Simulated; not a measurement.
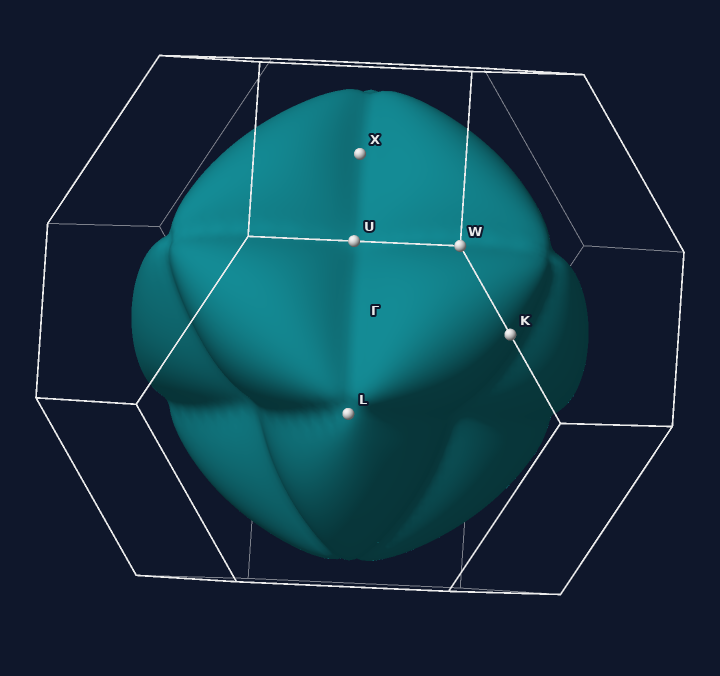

A computed Fermi surface in the first Brillouin zone. Each colour is one band. The brighter face of a sheet looks towards empty states.

Which Bravais lattice has this zone?

Face-centred cubic.

What do the sheets look like?

The blue sheet: one hole pocket centred at Γ (2.0 % of the zone).
The yellow sheet: one hole pocket centred at Γ (15 % of the zone).
The teal sheet: one hole pocket centred at Γ (33 % of the zone).

The surface was computed for AgO in space group F-43m; other compounds with the same structure and electron count can look alike.

The calculation used an electronic-structure code, DFT PBE, scalar-relativistic, plane waves, PAW; levels and slopes on a dense k mesh at the converged density. No spin polarisation. The levels come from a k mesh of 34×34×34 points. Cell and positions as given, without relaxation (residual pressure 18 GPa). Sheets, masses and frequencies are those of this strained cell.

No Hubbard term was used and no spin, so a compound that is really a magnetic or Mott insulator can come out metallic. Spin-orbit coupling is left out; with Ag it can split, shift or remove sheets. Necks and pockets thinner than about two mesh steps aren't resolved, so separate pockets may in truth be joined.

Run time: the run behind this (2 atoms in its input) took 41 s (wall time) on one thread of Arm Neoverse V2, with a peak memory of 0.5 GiB. Command: `dft run input.yaml --threads 1 --pin off --max-ram 3072MiB --backend cpu --events-out ev --progress --plain --runs-dir out`. The host was shared, so the time is rough. The program was a development build.
